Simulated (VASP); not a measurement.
## TiRh: 7 runs along one coordinate

System: TiRh (Pm-3m, 2 atoms in the cell).
Method: Kohn-Sham DFT of a periodic cell, PBE, VASP PAW PBE potentials, recommended, no spin polarisation (VASP 6.6.1).

The 7 runs differ only in the geometry, by an even scaling of the cell at fixed fractional positions. The structure derives from a Materials Project entry.

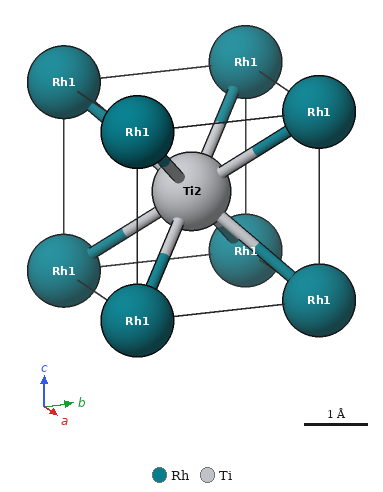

Figure 1. The structure of run 4 (ball-and-stick view of the cell of the calculation, seen slightly off an axis; atoms are numbered from 1 in the order of the input).

## INCAR of run 4
```
PREC = Accurate
ENCUT = 520
EDIFF = 1E-7
ISMEAR = -1
SIGMA = 0.05
LREAL = F
LASPH = T
NELM = 100
ALGO = Normal
ISIF = 2
LWAVE = F
LCHARG = F
GGA = PE
NBANDS = 20
```

## KPOINTS of run 4
```
Automatic mesh
0
Gamma
  9 9 9
```

## POSCAR of run 4
```
TiRh
1.0
    3.1152020000      0.0000000000      0.0000000000
    0.0000000000      3.1152020000      0.0000000000
    0.0000000000      0.0000000000      3.1152020000
Rh Ti
1 1
Direct
    0.0000000000      0.0000000000      0.0000000000
    0.5000000000      0.5000000000      0.5000000000
```

Command:
```bash
cat potpaw_PBE.64/Rh_pv/POTCAR potpaw_PBE.64/Ti_sv/POTCAR > POTCAR
mpirun -np 1 vasp_std > vasp.out
```

Run 2 has the same physical settings and fractional positions; its lattice vectors (Å) are:
```
   3.073100    0.000000    0.000000
   0.000000    3.073100    0.000000
   0.000000    0.000000    3.073100
```

## Results, with one run withheld

| run | volume per atom (Å³) | free energy per atom, from the lowest run given (meV) | pressure (GPa) |
| --- | --- | --- | --- |
| 1 | 14.209 | 30.17 | 12.10 |
| 2 | 14.511 | ? | ? |
| 3 | 14.813 | 2.02 | 2.96 |
| 4 | 15.116 | 0.00 | −0.92 |
| 5 | 15.418 | 4.91 | −4.39 |
| 6 | 15.720 | 16.01 | −7.49 |
| 7 | 16.023 | 32.68 | −10.28 |

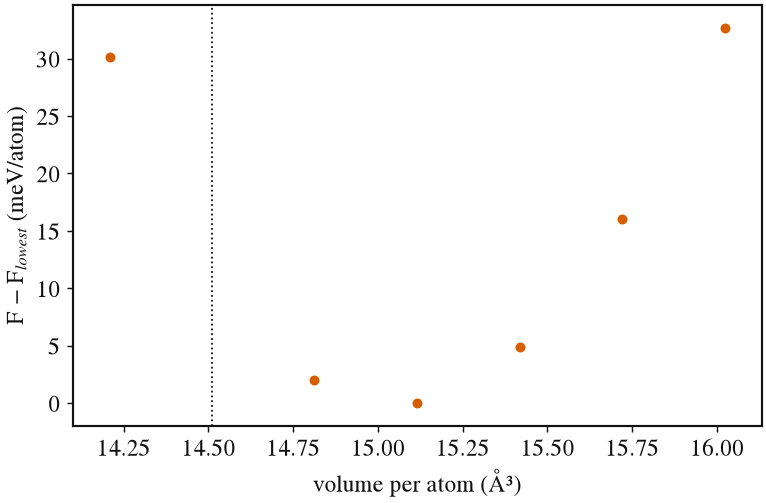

Figure 2. Free energy per atom of the runs given; the dotted line marks run 2.

Fit the runs given and predict run 2.

A cubic polynomial in V^(−2/3) (the Birch–Murnaghan form), fitted to the 6 runs given, misses them by at most 0.01 meV per atom. With x = V^(−2/3) − 0.16299 Å⁻², it reads F = 0.67367 − 1579.5 x + 7.3026e+05 x² + 1.295e+06 x³ (meV per atom). At run 2 it gives 11.77 meV per atom, and the run itself gives 11.79. The slope of the fit gives a pressure −dF/dV of 7.38 GPa there, and the run prints 7.28 GPa. The two needn't agree exactly: the fit is approximate, and the printed stress carries an error of its own. The fit has its minimum at 15.047 Å³ per atom, where V d²F/dV² gives 187 GPa: the bulk modulus at this level, since symmetry fixes the shape and the positions.

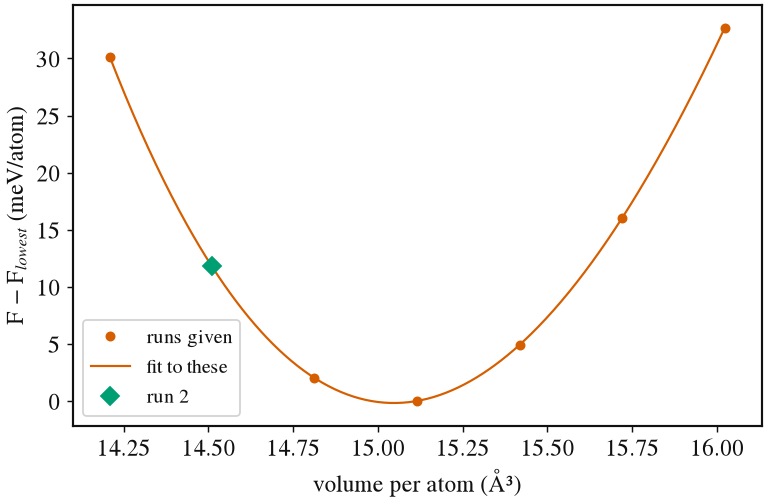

Figure 3. The fit and the withheld run.

## OSZICAR and lines of OUTCAR (run 2)
```
N       E                     dE             d eps       ncg     rms          rms(c)
DAV:   1     0.304417012285E+03    0.30442E+03   -0.15064E+04  1408   0.161E+03
DAV:   2     0.574963142557E+00   -0.30384E+03   -0.29482E+03  1464   0.476E+02
DAV:   3    -0.179662291655E+02   -0.18541E+02   -0.18217E+02  2328   0.110E+02
DAV:   4    -0.185902321023E+02   -0.62400E+00   -0.62145E+00  1676   0.156E+01
DAV:   5    -0.186088061230E+02   -0.18574E-01   -0.18569E-01  1788   0.227E+00    0.126E+01
DAV:   6    -0.180120414965E+02    0.59676E+00   -0.16513E+01  1452   0.320E+01    0.131E+01
DAV:   7    -0.167439932105E+02    0.12680E+01   -0.13981E+01  1624   0.245E+01    0.410E+00
DAV:   8    -0.165061773484E+02    0.23782E+00   -0.83888E-01  1576   0.787E+00    0.117E+00
DAV:   9    -0.165181882156E+02   -0.12011E-01   -0.83292E-02  1736   0.194E+00    0.774E-01
DAV:  10    -0.165133762763E+02    0.48119E-02   -0.26396E-02  1620   0.128E+00    0.161E-01
DAV:  11    -0.165134572592E+02   -0.80983E-04   -0.33565E-04  1580   0.188E-01    0.120E-01
DAV:  12    -0.165132439713E+02    0.21329E-03   -0.73489E-04  1612   0.160E-01    0.194E-02
DAV:  13    -0.165132430787E+02    0.89256E-06   -0.16955E-05  1608   0.303E-02    0.555E-03
DAV:  14    -0.165132436166E+02   -0.53785E-06   -0.76052E-07  1544   0.635E-03    0.823E-04
DAV:  15    -0.165132434957E+02    0.12093E-06   -0.67832E-08   932   0.224E-03    0.495E-04
DAV:  16    -0.165132434965E+02   -0.87266E-09   -0.92851E-09   824   0.878E-04
   1 F= -.16513243E+02 E0= -.16498644E+02  d E =-.291982E-01
[... from OUTCAR:]
  free energy    TOTEN  =       -16.51324350 eV
  energy without entropy =      -16.48404527  energy(sigma->0) =      -16.49864438
 E-fermi :  11.3219     XC(G=0): -13.0323     alpha+bet :-18.5787
  free  energy   TOTEN  =       -16.5132434965 eV
  energy  without entropy=      -16.4840452728  energy(sigma->0) =      -16.49864438
```

Wall-clock times with 2 atoms in the input: PBE equation of state (6 runs), 18 to 19 s each; PBE single point, 20 s. They ran on one MPI rank of Intel Xeon Platinum 8559C (Emerald Rapids). The times give a sense of scale, and aren't a controlled comparison. The hosts were shared with other jobs.
